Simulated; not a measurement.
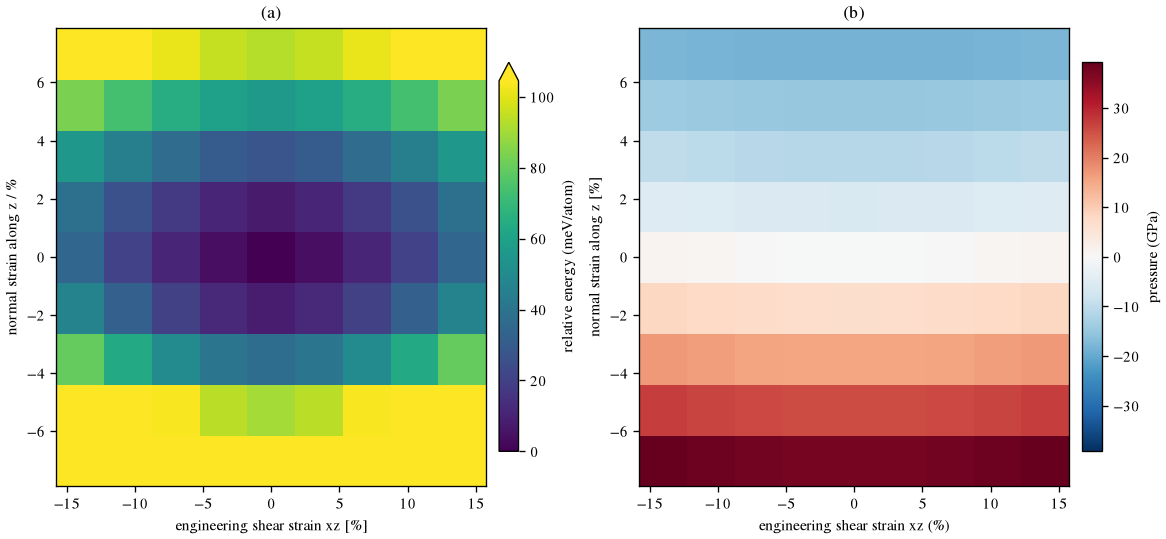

W3N4 (Pm-3m, No. 221; 7 atoms in the cell). The energy is mapped over two homogeneous strains (x, y and z along the cube axes). First axis: engineering shear strain xz. Second axis: normal strain along z. Nothing is relaxed (symmetry fixes all fractional coordinates). The scan uses a 9 × 9 grid; 45 points were computed and 36 follow by symmetry. Points are written as (first, second). Energies: meV/atom, counted from the lowest grid point. Method: DFT PBEsol, scalar-relativistic, plane waves, PAW. Settings: cutoff 520 eV, k-mesh 10×10×10, gaussian smearing 0.15 eV, no spin polarisation.

Panel (a) is the energy and panel (b) the computed pressure on the same grid.

In the figure: one coloured cell a grid point, one colour for all values above the top of the scale.

Q: How does the pressure vary over the map, and what is it at the lowest grid point?

A: It runs from −18.6 GPa at (0.0 %, 7.00 %) to 39.2 GPa at (−14.0 %, −7.00 %). At the lowest grid point, (0.0 %, 0.00 %), it is −0.2 GPa.

| normal strain along z ↓, engineering shear strain xz → | −14.0 | −10.5 | −7.0 | −3.5 | 0.0 | 3.5 | 7.0 | 10.5 | 14.0 |
| --- | --- | --- | --- | --- | --- | --- | --- | --- | --- |
| 7.00 | −17.8 | −18.1 | −18.4 | −18.6 | −18.6 | −18.6 | −18.4 | −18.1 | −17.8 |
| 5.25 | −14.3 | −14.6 | −15.0 | −15.2 | −15.3 | −15.2 | −15.0 | −14.6 | −14.3 |
| 3.50 | −10.0 | −10.4 | −10.8 | −11.1 | −11.2 | −11.1 | −10.8 | −10.4 | −10.0 |
| 1.75 | −4.9 | −5.4 | −5.8 | −6.1 | −6.2 | −6.1 | −5.8 | −5.4 | −4.9 |
| 0.00 | 1.2 | 0.7 | 0.2 | 0.0 | −0.2 | 0.0 | 0.2 | 0.7 | 1.2 |
| −1.75 | 8.5 | 7.9 | 7.4 | 7.1 | 7.0 | 7.1 | 7.4 | 7.9 | 8.5 |
| −3.50 | 17.1 | 16.5 | 15.9 | 15.6 | 15.4 | 15.6 | 15.9 | 16.5 | 17.1 |
| −5.25 | 27.2 | 26.5 | 25.9 | 25.6 | 25.5 | 25.6 | 25.9 | 26.5 | 27.2 |
| −7.00 | 39.2 | 38.4 | 37.8 | 37.5 | 37.4 | 37.5 | 37.8 | 38.4 | 39.2 |

PAW datasets: the set soft_1.

The run behind this (7 atoms in its input) took 23 min on 4 threads of Arm Neoverse N1. The command was `dft run input.yaml --threads 4 --pin off --max-ram 8192MiB --backend cpu --events-out ev --progress --plain --runs-dir out`. The host was shared, so the time is rough. The program was a development build.
